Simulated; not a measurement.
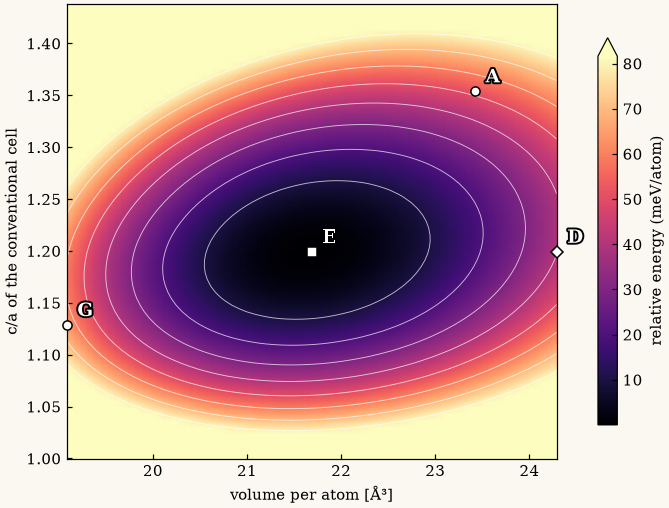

BaAlGeH (P3m1, No. 156; 4 atoms in the cell). The energy is mapped over volume and the cell's shape. The first coordinate is: volume per atom; the second: c/a of the conventional cell. Nothing is relaxed (fractional coordinates fixed). The grid has 7 × 7 points. Points are written as (first, second). Energies: meV/atom, counted from the lowest grid point. Level of theory: DFT PBE, scalar-relativistic, plane waves, PAW. Settings: cutoff 520 eV, k-mesh 9×9×6 in the order of the run's cell vectors, gaussian smearing 0.05 eV, no spin polarisation.

The picture shows a smooth colour map with a few white contour lines, one colour for all values above the top of the scale, lettered points. Between grid points the surface is interpolated.

**Is G the lowest point of the computed grid?**

No. G lies 65 meV/atom above the lowest grid point, which is at (21.69 Å³, 1.199).

**What kind of point is each of A, E: minimum, saddle, maximum or slope?**

A: on a slope; E: minimum. (In these two coordinates alone; a stationary point may lie a little off the grid point.)

Cost: the run behind this (4 atoms in its input) took 11 min on one thread of Arm Neoverse V2. Launch command: `dft run input.yaml --threads 1 --pin off --max-ram 2048MiB --backend cpu --events-out ev --progress --plain --runs-dir out`. The host was shared, and the program was a development build.
